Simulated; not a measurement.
## What a change does: single-point calculation on TlBr

System: TlBr (Pm-3m, 2 atoms in the cell).
Method of run A: DFT, r2SCAN, PAW with the program's default frozen-core files, scalar-relativistic; levels and slopes on a fine mesh, independent-particle optical spectra, no spin polarisation.

The structure derives from an entry of the Crystallography Open Database. Text and figures count atoms from 1; the logs count them from 0 in places.

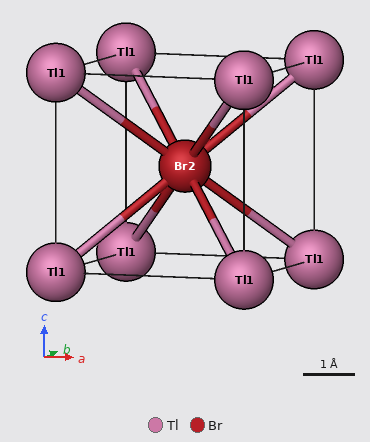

Figure 1. The structure (ball-and-stick view of the cell of the calculation, seen slightly off an axis; atoms are numbered from 1 in the order of the input). Near neighbours in the crystal (not all of them lie inside the picture): Tl has 8 Br at 3.46 Å; Br has 8 Tl at 3.46 Å.

## Input, run A
```yaml
crystal:
  lattice:
    - [3.99646195932, 0.0, 0.0]
    - [0.0, 3.99646195932, 0.0]
    - [0.0, 0.0, 3.99646195932]
  atoms:
    - { symbol: Tl, position: [0.0, 0.0, 0.0] }
    - { symbol: Br, position: [0.5, 0.5, 0.5] }
kpoints:
  mp_grid: { grid: [6, 6, 6] }
scf:
  occupations: { method: fixed }
hamiltonian:
  xc: r2scan
  pseudopotentials: { kind: paw }
output:
  forces: true
  stress: true
  eigenvalues: true
  eigenstates:
    nscf_kmesh: { grid: [10, 10, 10] }
    de_dk: true
    e_range: [-9, 12.32873251138]
  optics:
    e_range: [0, 30]
    de: 0.2
    sigma: 0.2
    bands: { spectra_wanted_up_to: 30 }
    nscf_kmesh: { grid: [10, 10, 10] }
checkpoint:
  write: ck
  write_wavefunctions: false
```

Launched with:
```bash
dft run input.yaml --threads 1 --pin off --max-ram 3072MiB --backend cpu --events-out ev --progress --plain --runs-dir out
```

Hardware: 1 thread of Arm Neoverse V2, 24 GiB of memory available, shared host.

## Output, shortened to warnings, some set-up lines, iterations and results (run A)
```
Basis set: ecut = 500 eV, 1647 PW (Γ), exchange–correlation on 120×120×120 points (64 copies of the dense FFT grid, shifted against one another)
Symmetry: 48 space group operations
k-points: 20 of 216
Initial density: superposition of atomic densities (neutral atoms: chi_scale 0, normalization atom), corrected by the library's trained network
[...]
SCF iter   1: F=—  HF=-14253.391816 eV  |F-HF|=—  |Δ(HF+E_count)|=         —  Δρ=5.85e-3  dr2=2.14e-2  dr2_τ=3.86e-3  ethr=1.77e-3  ⟨swp⟩=5.0  Hψ=1380  notcnv=0  defer=32
SCF iter   2: F=—  HF=-14253.386169 eV  |F-HF|=—  |Δ(HF+E_count)|=   5.65e-3  Δρ=1.94e-3  dr2=2.69e-3  dr2_τ=3.35e-4  ethr=1.07e-4  ⟨swp⟩=2.1  Hψ=657  notcnv=0  defer=35
SCF iter   3: F=—  HF=-14253.385707 eV  |F-HF|=—  |Δ(HF+E_count)|=   4.63e-4  Δρ=4.16e-4  dr2=1.40e-4  dr2_τ=7.20e-6  ethr=1.34e-5  ⟨swp⟩=2.0  Hψ=505  notcnv=0  defer=35
SCF iter   4: F=—  HF=-14253.385748 eV  |F-HF|=—  |Δ(HF+E_count)|=   4.14e-5  Δρ=9.47e-5  dr2=4.36e-6  dr2_τ=5.68e-7  ethr=6.98e-7  ⟨swp⟩=2.3  Hψ=488  notcnv=0  defer=33
SCF iter   5: F=—  HF=-14253.385731 eV  |F-HF|=—  |Δ(HF+E_count)|=   1.75e-5  Δρ=1.76e-5  dr2=2.29e-7  dr2_τ=1.55e-8  ethr=2.18e-8  ⟨swp⟩=2.0  Hψ=472  notcnv=0  defer=7
SCF iter   6: F=—  HF=-14253.385743 eV  |F-HF|=—  |Δ(HF+E_count)|=   1.25e-5  Δρ=3.90e-6  dr2=1.12e-8  dr2_τ=7.64e-10  ethr=1.14e-9  ⟨swp⟩=2.0  Hψ=478  notcnv=0  defer=1
SCF iter   7: F=—  HF=-14253.385743 eV  |F-HF|=—  |Δ(HF+E_count)|=   5.05e-9  Δρ=7.48e-7  dr2=2.79e-10  dr2_τ=4.00e-11  ethr=5.60e-11  ⟨swp⟩=2.0  Hψ=475  notcnv=0  defer=1
SCF iter   8: F=—  HF=-14253.385743 eV  |F-HF|=—  |Δ(HF+E_count)|=  4.69e-10  Δρ=1.28e-7  dr2=1.06e-11  dr2_τ=1.54e-12  ethr=1.40e-12  ⟨swp⟩=2.0  Hψ=480  notcnv=0  defer=1
SCF iter   9: F=-14253.385743 eV  HF=-14253.385743 eV  |F-HF|=3.64e-12  |Δ(HF+E_count)|=  1.09e-11  Δρ=1.48e-8  dr2=1.56e-13  dr2_τ=5.13e-15  ethr=1.00e-12  ⟨swp⟩=7.8  …
SCF 1 converged in 9 iterations: F = -14253.385743 eV  dr2 = 1.56e-13
NSCF: frozen V_eff on 56 k-points
Optics k sum: 0 of 56 k-points
Optics k sum: 3 of 56 k-points
Optics k sum: 6 of 56 k-points
Optics k sum: 9 of 56 k-points
Optics k sum: 12 of 56 k-points
Optics k sum: 14 of 56 k-points
Optics k sum: 17 of 56 k-points
Optics k sum: 20 of 56 k-points
Optics k sum: 23 of 56 k-points
Optics k sum: 26 of 56 k-points
Optics k sum: 28 of 56 k-points
Optics k sum: 31 of 56 k-points
Optics k sum: 34 of 56 k-points
Optics k sum: 37 of 56 k-points
Optics k sum: 40 of 56 k-points
Optics k sum: 42 of 56 k-points
Optics k sum: 45 of 56 k-points
Optics k sum: 48 of 56 k-points
Optics k sum: 51 of 56 k-points
Optics k sum: 54 of 56 k-points
Optics k sum: 56 of 56 k-points
Optics k sum: 0 of 56 k-points
Optics k sum: 3 of 56 k-points
Optics k sum: 6 of 56 k-points
Optics k sum: 9 of 56 k-points
Optics k sum: 12 of 56 k-points
Optics k sum: 14 of 56 k-points
Optics k sum: 17 of 56 k-points
Optics k sum: 20 of 56 k-points
Optics k sum: 23 of 56 k-points
Optics k sum: 26 of 56 k-points
Optics k sum: 28 of 56 k-points
Optics k sum: 31 of 56 k-points
Optics k sum: 34 of 56 k-points
Optics k sum: 37 of 56 k-points
Optics k sum: 40 of 56 k-points
Optics k sum: 42 of 56 k-points
Optics k sum: 45 of 56 k-points
Optics k sum: 48 of 56 k-points
Optics k sum: 51 of 56 k-points
Optics k sum: 54 of 56 k-points
Optics k sum: 56 of 56 k-points
NSCF: frozen V_eff on 56 k-points
[...]
```

For run B the input was changed thus:
```diff
+  mixing: { algorithm: anderson, beta: 0.5, ndim: 4 }
```

What does this change do to the results?

Both reach the same energy, so the change doesn't alter the result.

## Output, shortened to warnings, some set-up lines, iterations and results (run B)
```
Basis set: ecut = 500 eV, 1647 PW (Γ), exchange–correlation on 120×120×120 points (64 copies of the dense FFT grid, shifted against one another)
Symmetry: 48 space group operations
k-points: 20 of 216
Initial density: superposition of atomic densities (neutral atoms: chi_scale 0, normalization atom), corrected by the library's trained network
[...]
SCF iter   1: F=—  HF=-14253.391816 eV  |F-HF|=—  |Δ(HF+E_count)|=         —  Δρ=5.85e-3  dr2=2.14e-2  dr2_τ=3.86e-3  ethr=1.77e-3  ⟨swp⟩=5.0  Hψ=1380  notcnv=0  defer=32
SCF iter   2: F=—  HF=-14253.386169 eV  |F-HF|=—  |Δ(HF+E_count)|=   5.65e-3  Δρ=1.94e-3  dr2=2.69e-3  dr2_τ=3.35e-4  ethr=1.07e-4  ⟨swp⟩=2.1  Hψ=657  notcnv=0  defer=35  …
SCF iter   3: F=—  HF=-14253.385713 eV  |F-HF|=—  |Δ(HF+E_count)|=   4.56e-4  Δρ=6.25e-4  dr2=3.39e-4  dr2_τ=1.21e-5  ethr=1.34e-5  ⟨swp⟩=2.0  Hψ=504  notcnv=0  defer=35  …
SCF iter   4: F=—  HF=-14253.385726 eV  |F-HF|=—  |Δ(HF+E_count)|=   1.36e-5  Δρ=2.72e-4  dr2=4.79e-5  dr2_τ=1.81e-6  ethr=1.69e-6  ⟨swp⟩=2.5  Hψ=479  notcnv=0  defer=35  …
SCF iter   5: F=—  HF=-14253.385747 eV  |F-HF|=—  |Δ(HF+E_count)|=   2.03e-5  Δρ=6.16e-5  dr2=1.93e-6  dr2_τ=8.62e-8  ethr=2.40e-7  ⟨swp⟩=2.2  Hψ=391  notcnv=0  defer=9  …
SCF iter   6: F=—  HF=-14253.385743 eV  |F-HF|=—  |Δ(HF+E_count)|=   3.80e-6  Δρ=2.00e-5  dr2=1.94e-7  dr2_τ=4.27e-8  ethr=9.65e-9  ⟨swp⟩=2.8  Hψ=495  notcnv=0  defer=1  …
SCF iter   7: F=—  HF=-14253.385743 eV  |F-HF|=—  |Δ(HF+E_count)|=   1.80e-7  Δρ=6.77e-6  dr2=2.09e-8  dr2_τ=1.98e-9  ethr=9.72e-10  ⟨swp⟩=2.3  Hψ=402  notcnv=0  defer=1  …
SCF iter   8: F=—  HF=-14253.385743 eV  |F-HF|=—  |Δ(HF+E_count)|=   3.38e-8  Δρ=2.73e-6  dr2=3.38e-9  dr2_τ=1.46e-10  ethr=1.04e-10  ⟨swp⟩=2.2  Hψ=416  notcnv=0  defer=1  …
SCF iter   9: F=—  HF=-14253.385743 eV  |F-HF|=—  |Δ(HF+E_count)|=   5.27e-9  Δρ=6.98e-7  dr2=1.68e-10  dr2_τ=2.93e-11  ethr=1.69e-11  ⟨swp⟩=2.0  Hψ=468  notcnv=0  defer=1  …
SCF iter  10: F=—  HF=-14253.385743 eV  |F-HF|=—  |Δ(HF+E_count)|=  1.09e-10  Δρ=2.60e-7  dr2=2.10e-11  dr2_τ=7.17e-12  ethr=1.00e-12  ⟨swp⟩=2.0  Hψ=377  notcnv=0  defer=1  …
SCF iter  11: F=-14253.385743 eV  HF=-14253.385743 eV  |F-HF|=1.46e-11  |Δ(HF+E_count)|=  3.64e-11  Δρ=1.09e-7  dr2=5.61e-12  dr2_τ=5.79e-13  ethr=1.00e-12  ⟨swp⟩=8.2  …
SCF 1 converged in 11 iterations: F = -14253.385743 eV  dr2 = 5.61e-12
NSCF: frozen V_eff on 56 k-points
Optics k sum: 0 of 56 k-points
Optics k sum: 3 of 56 k-points
Optics k sum: 6 of 56 k-points
Optics k sum: 9 of 56 k-points
Optics k sum: 12 of 56 k-points
Optics k sum: 14 of 56 k-points
Optics k sum: 17 of 56 k-points
Optics k sum: 20 of 56 k-points
Optics k sum: 23 of 56 k-points
Optics k sum: 26 of 56 k-points
Optics k sum: 28 of 56 k-points
Optics k sum: 31 of 56 k-points
Optics k sum: 34 of 56 k-points
Optics k sum: 37 of 56 k-points
Optics k sum: 40 of 56 k-points
Optics k sum: 42 of 56 k-points
Optics k sum: 45 of 56 k-points
Optics k sum: 48 of 56 k-points
Optics k sum: 51 of 56 k-points
Optics k sum: 54 of 56 k-points
Optics k sum: 56 of 56 k-points
Optics k sum: 0 of 56 k-points
Optics k sum: 3 of 56 k-points
Optics k sum: 6 of 56 k-points
Optics k sum: 9 of 56 k-points
Optics k sum: 12 of 56 k-points
Optics k sum: 14 of 56 k-points
Optics k sum: 17 of 56 k-points
Optics k sum: 20 of 56 k-points
Optics k sum: 23 of 56 k-points
Optics k sum: 26 of 56 k-points
Optics k sum: 28 of 56 k-points
Optics k sum: 31 of 56 k-points
Optics k sum: 34 of 56 k-points
Optics k sum: 37 of 56 k-points
Optics k sum: 40 of 56 k-points
Optics k sum: 42 of 56 k-points
Optics k sum: 45 of 56 k-points
Optics k sum: 48 of 56 k-points
Optics k sum: 51 of 56 k-points
Optics k sum: 54 of 56 k-points
Optics k sum: 56 of 56 k-points
NSCF: frozen V_eff on 56 k-points
[...]
```

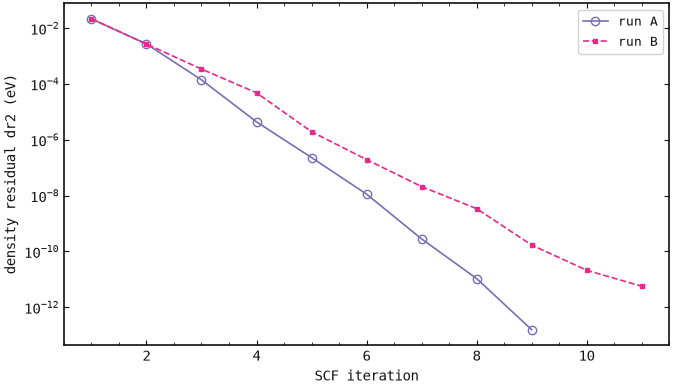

Figure 2. Convergence of the two runs: density residual dr2 against the SCF iteration. Run A takes 9 iterations in all, and run B takes 11.

## The two runs side by side

| quantity | run A | run B |
| --- | --- | --- |
| outcome | converged | converged |
| free energy per atom (eV) | −7126.6929 | −7126.6929 |
| gap on the mesh (eV) | 2.33 | 2.33 |
| pressure (GPa) | 0.01 | 0.01 |
| largest force (eV/Å) | 0.000 | 0.000 |
| irreducible k-points | 20 | 20 |
| plane waves at Γ | 1647 | 1647 |
| wall time (shared host) | 68 s | 67 s |

For both runs: Spin–orbit coupling is left out, which matters for Tl.
